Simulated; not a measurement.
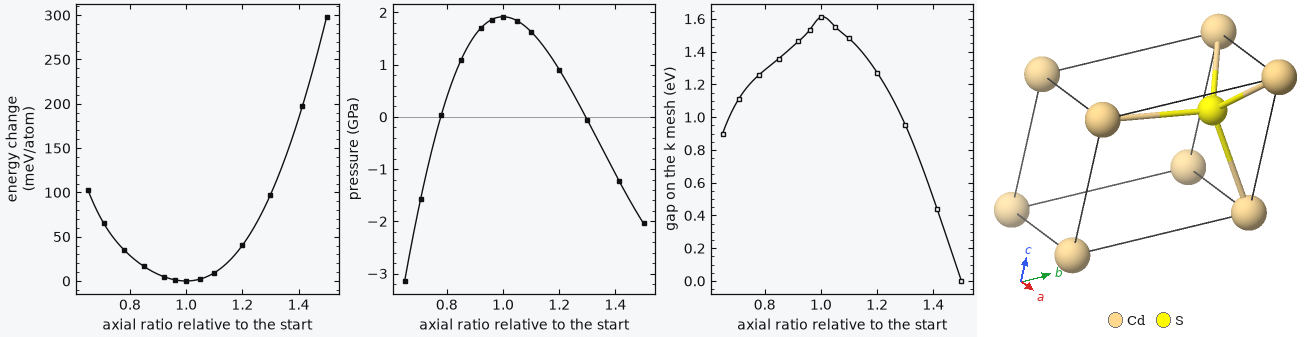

The plot gives the computed energy change, pressure and gap on the k mesh against relative axial ratio for CdS, space group F-43m (No. 216). The cell is drawn beside the plot.

Structure:
```xyz
2
Lattice="0.0000 2.9100 2.9100 2.9100 0.0000 2.9100 2.9100 2.9100 0.0000" Properties=species:S:1:pos:R:3 pbc="T T T"
Cd    0.0000    0.0000    0.0000
S     4.3650    4.3650    4.3650
```

Computed with an electronic-structure code: deformation of a crystal at fixed volume, lengths along the axis scaled against those across it, fractional coordinates fixed, by plane-wave density functional theory with PAW datasets, free energies less that of the undisturbed cell, pressure positive in compression; scalar-relativistic. Level: r2SCAN, no spin polarisation.

- wave cutoff: 500 eV
- k mesh: 10×10×10
- occupations: Gaussian
- smearing width: 0.05 eV
- k shift: (0, 0, 0) (mesh steps)
- start: as given
- path: tetragonal
- axis direction: (0, 0, 1) (Cartesian unit vector)

At which relative axial ratio is the energy change least?

The lowest computed point is at relative axial ratio 1.000 (0 meV/atom).

Read off the course of the pressure.

It goes from −3.143 GPa at relative axial ratio 0.650 to −2.041 GPa at 1.500, not monotonically, with a high of 1.918 GPa at 1.000, and changes sign near 0.78 and 1.29.

Keep in mind: gap closes along the scan on a mesh chosen for the insulator; reference crystal is not relaxed.

The computed values:

```tsv
axial ratio relative to the start	energy change (meV/atom)	pressure (GPa)	gap on the k mesh (eV)
0.650	103	-3.143	0.899
0.707	65	-1.569	1.109
0.780	35	0.028	1.258
0.850	16	1.083	1.357
0.920	5	1.695	1.462
0.960	1	1.865	1.532
1.000	0	1.918	1.611
1.050	2	1.842	1.553
1.100	9	1.631	1.480
1.200	40	0.907	1.272
1.300	97	-0.059	0.954
1.414	198	-1.237	0.437
1.500	298	-2.041	0.000
```

Time and hardware: 13 of the runs behind this (r2SCAN single point; inputs of 2 atoms) needed 8.8 to 23 s of wall time each (median 18 s), on one thread of Arm Neoverse V1. Launch command: `dft run input.yaml --threads 1 --pin off --max-ram 2560MiB --backend cpu --events-out ev --progress --plain --runs-dir out`. The hosts were shared, and the program was a development build.
